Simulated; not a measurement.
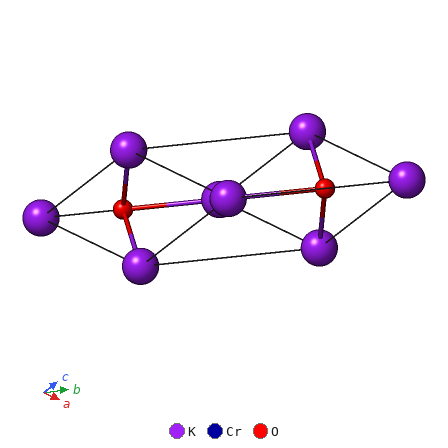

System: KCrO₂, space group R-3m (No. 166). The picture shows the cell.

Starting cell:
```yaml
crystal:
  lattice:
    - [1.52212, 0.87880, 5.96407]
    - [-1.52212, 0.87880, 5.96407]
    - [0.00000, -1.75760, 5.96407]
  atoms:
    - { symbol: K, position: [0.00000, 0.00000, 0.00000] }
    - { symbol: Cr, position: [0.50000, 0.50000, 0.50000] }
    - { symbol: O, position: [0.22410, 0.22410, 0.22410] }
    - { symbol: O, position: [0.77590, 0.77590, 0.77590] }
```

Input of one of the runs behind the figure:
```
crystal:
  lattice:
    - [1.5221223436, 0.8787977448, 5.96407]
    - [-1.5221223436, 0.8787977448, 5.96407]
    - [0.0, -1.7575954897, 5.96407]
  atoms:
    - { symbol: K, position: [0.0, 0.0, 0.0] }
    - { symbol: Cr, position: [0.5, 0.5, 0.5], spin: 3.0 }
    - { symbol: O, position: [0.2241, 0.2241, 0.2241] }
    - { symbol: O, position: [0.7759, 0.7759, 0.7759] }
basis:
  ecutwfc: 500
kpoints:
  mp_grid: { grid: [12, 12, 12] }
hamiltonian:
  xc: r2scan
scf:
  occupations: { method: gaussian, width: 0.02 }
output:
  forces: true
  stress: true
  eigenvalues: true
  populations: true
magnetization:
  spin_polarized: true
```

Launched with:
```bash
dft run input.yaml --threads 1 --pin off --max-ram 2560MiB --backend cpu --events-out ev --progress --plain --runs-dir out
```

Calculation: several magnetic starts of one crystal ranked at fixed atoms, signs over the magnetic atoms (u up, d down); plane-wave DFT of a periodic cell. Level: r2SCAN.

cell charge 0 e; exact exchange fraction 0; potentials PAW default; wave cutoff 500 eV; k mesh 12x12x12; k shift none; occupation rule Gaussian; occupation width 0.02 eV.

Describe the result: the energy above the lowest of each magnetic start. The cases: non-magnetic; ferromagnetic.

Among these starts the lowest is ferromagnetic; non-magnetic is 587 meV/atom higher.

| magnetic start | energy above the lowest (meV/atom) | largest site moment (μB) | final order |
| --- | --- | --- | --- |
| non-magnetic | 587 | 0.000 | non-magnetic |
| ferromagnetic | 0 | 2.489 | ferromagnetic |

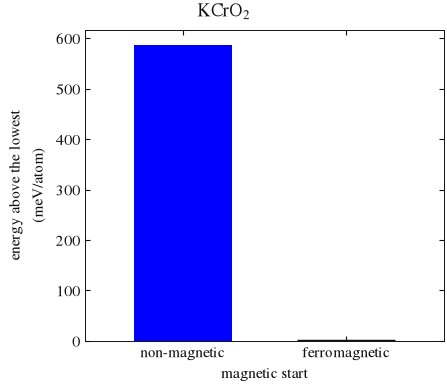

Note: not tested for a lower state; the state may not be the lowest.

Of two timed runs behind this (r2SCAN single point; inputs of 4 atoms), the shorter took 33 s of wall time and the longer 70 s, on one thread of Arm Neoverse V2. The hosts were shared, and the program was a development build.
